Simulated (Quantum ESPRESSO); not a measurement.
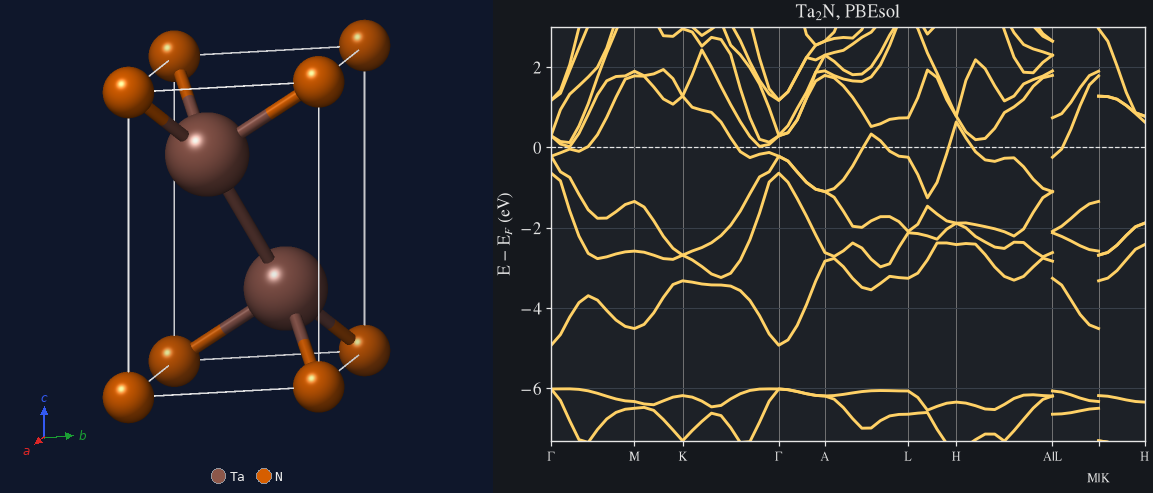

Band structure, beside the structure. Energies are counted from the Fermi level.

Calculation on CdI2-type Ta$_{2}$N, space group P-3m1, 3 atoms in the cell; a = 3.113 Å, c = 4.870 Å (hexagonal axes).

Level of theory: PBEsol, PseudoDojo 0.4.1 SR PBEsol standard, no spin polarisation, no spin-orbit coupling, 8×8×5 k mesh, 1143 eV cutoff, Fermi-Dirac smearing of 0.05 eV; code Quantum ESPRESSO.

> Does this material conduct, going by its bands?

A metal: bands cross the Fermi level along this path.

> Which levels at Γ lie nearest to the Fermi level?

At Γ the nearest levels lie 0.22 eV below and 0.29 eV above the Fermi level.

Spin-orbit coupling is left out, which matters for Ta. The k mesh is thin for a metal, so its Fermi level is uncertain. The cell is at −9 GPa in this functional. The cell comes from a database of computed structures, and whether it is the stable form of this composition wasn't checked. Bands are joined in order of energy, so crossings between the computed points show as kinks or gaps.

Cost: the Quantum ESPRESSO run behind this (3 atoms in its input) took 15 min of wall time on one thread of Arm Neoverse V1. The host was shared with other jobs. Quantum ESPRESSO was version 7.5.
